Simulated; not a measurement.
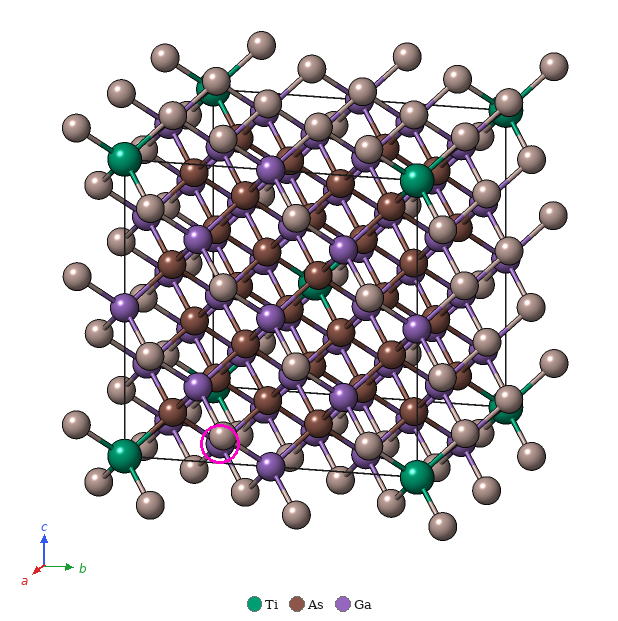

Ball-and-stick drawing of the structure, looking slightly off an axis. The drawn cell (a repeat of the simulation cell) is drawn as a box. The first bonded neighbours in the surrounding cells are also shown, in fainter colours.

Size of the cell: a = 11.207 Å, b = 11.207 Å, c = 11.207 Å, α = 90.00°, β = 90.00°, γ = 90.00°.

Sticks mark As–Ga up to 3.05 Å, As–Ti up to 3.09 Å (cut-off distances).

The composition is TiGa$_{15}$As$_{16}$.

Describe the environment of the Ti atoms.

Answer. Each Ti has four As in a tetrahedral arrangement at about 2.5 Å.

Does the bonding give isolated units, chains, sheets or a framework?

Answer. The bonds build a three-dimensional framework.

The structure comes from a structure listed in the Materials Project, repeated into a supercell with a point defect put in. Earlier steps of the study may have refined or changed the cell and positions. It was set up as input for a calculation with the program.

Cost: the LDA relaxation behind this (32 atoms in its input) was stopped at its time limit after 9.4 min of wall time on 4 threads of Arm Neoverse V2, with a peak memory of 5.8 GiB. The host was shared with other jobs. The program was a development build.
